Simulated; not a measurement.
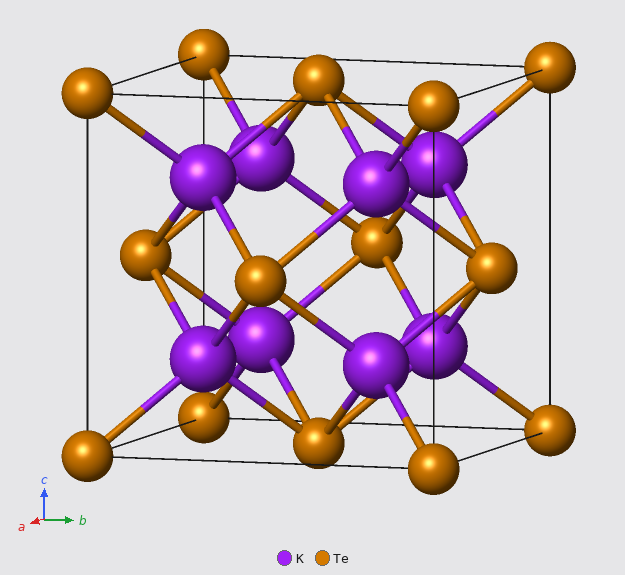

Structure drawing (ball-and-stick), viewed slightly off an axis. The outline marks the conventional unit cell.

Connected in the drawing: K–Te up to 4.43 Å (cut-off distances).

**What is the formula unit?**

K2Te. The cell holds 8 K, 4 Te, counting shared atoms by their share.

**What are the crystal system and the lattice centring?**

Face-centred cubic.

**Space group?**

Fm-3m (No. 225), with K on 8c and Te on 4a.

**Name the structure type.**

Antifluorite.

**What are the neighbours of K?**

Four Te in a tetrahedral arrangement.

The structure comes from a structure as deposited in the Crystallography Open Database. Earlier steps of the study may have refined or changed the cell and positions. An electronic-structure calculation with the program was run on it.

Run time: the PBE single point behind this (3 atoms in its input) needed 0.46 s of wall time on 4 threads (processor not recorded). The program was a development build.
